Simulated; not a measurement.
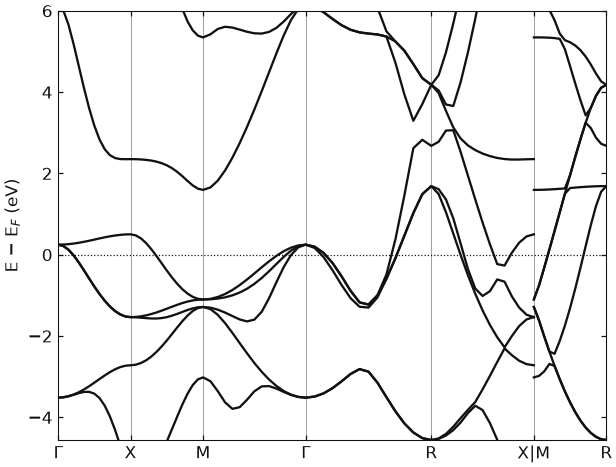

Band structure of CsCl-type RuAl, space group Pm-3m, 2 atoms in the cell (cubic a = 2.992 Å). Level of theory: PBEsol, built-in PAW, no spin polarisation, no spin-orbit coupling, 9×9×9 k mesh, 420 eV cutoff, Fermi-Dirac smearing of 0.05 eV. Energies are counted from the Fermi level.

A metal: 3 bands cross the Fermi level along this path. Bands cross the Fermi level on every line of the path. At Γ the nearest levels lie 3.52 eV below and 0.25 eV above the Fermi level.

The PAW data sets were made with another functional. The cell is at −3 GPa in this functional.

Timing: the PBEsol band structure behind this took 5.7 s of wall time on 2 threads of Intel Xeon at 2.5 GHz (Skylake/Cascade Lake). Shared host; development build.
